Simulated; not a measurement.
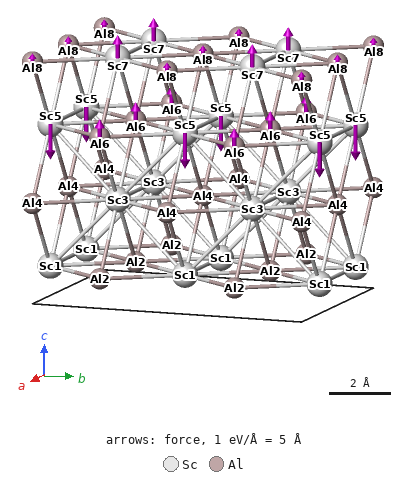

Starting geometry of a slab of composition ScAl (cut from the Pm-3m phase) with the computed forces as purple arrows. The picture is a ball-and-stick view of the 2 × 2 repeat of the cell, outlined in the plane, without the vacuum, seen slightly off an axis.

Case: clean slab, lower half held. The slab is the (1 1 0) face of ScAl. 4 atoms are held fixed.

Method: DFT PBE, scalar-relativistic, plane waves, PAW.

Input file:
```yaml
crystal:
  lattice:
    - [3.3790994137, 0.0, 0.0]
    - [0.0, 4.7787682194, 0.0]
    - [0.0, 0.0, 24.1681523291]
  atoms:
    - { symbol: Sc, position: [0.5, 0.0, 0.3517025168] }
    - { symbol: Al, position: [0.0, 0.5, 0.3517025168] }
    - { symbol: Sc, position: [0.5, 0.5, 0.4505675056] }
    - { symbol: Al, position: [0.0, 0.0, 0.4505675056] }
    - { symbol: Sc, position: [0.5, 0.0, 0.5494324944] }
    - { symbol: Al, position: [0.0, 0.5, 0.5494324944] }
    - { symbol: Sc, position: [0.5, 0.5, 0.6482974832] }
    - { symbol: Al, position: [0.0, 0.0, 0.6482974832] }
basis:
  ecutwfc: 420
kpoints:
  mp_grid: { grid: [9, 6, 1] }
hamiltonian:
  xc: pbe
scf:
  occupations: { method: gaussian, width: 0.1 }
output:
  forces: true
  eigenvalues: true
  write_density: true
  write_potential: true
  elf: true
  volumetric_format: npy
relax:
  adjacent_minimum: "off"
  f_tol: 0.03
  max_steps: 70
  constraints: [{ sites: [0, 1, 2, 3] }]
efield:
  axis: 3
  dipole_correction: true
  ramp_width: 0.04
```

Run as
```bash
dft run input.yaml --threads 1 --pin off --max-ram 2560MiB --backend cpu --events-out ev --progress --plain --runs-dir out
```

What follows when this structure is relaxed?

Answer. It isn't relaxed: the largest force vector, on Sc5, is 0.24 eV/Å. The final displacements follow the starting forces only in part (cosine between the two patterns 0.77). The largest move is that of Sc7, 0.13 Å along the normal (+c). Largest moves by element: Sc 0.13 Å, Al 0.11 Å. The cell stays as it was. Near-neighbour distances that change, for instance: Sc5–Sc7 3.379 → 3.507 Å, Sc3–Al6 2.926 → 3.014 Å, Al4–Sc5 2.926 → 2.886 Å, Sc3–Sc5 3.379 → 3.344 Å. Bond angles that change, for instance: Sc7–Al8–Sc7 180.0° → 173.8°, Sc5–Al8–Sc7 70.5° → 73.3°, Sc5–Al8–Sc7 109.5° → 112.1°. The energy falls by 21.6 meV per cell of the calculation in 3 geometry steps. The largest force component left free by the constraints goes from 0.24 to 0.0025 eV/Å.

Cost: a run of the PBE relaxation behind this (8 atoms in its input) took 96 s of wall time on one thread of Intel Xeon Platinum 8488C (Sapphire Rapids), with a peak memory of 0.65 GiB. The host was shared, so the time is rough. The program was a development build.
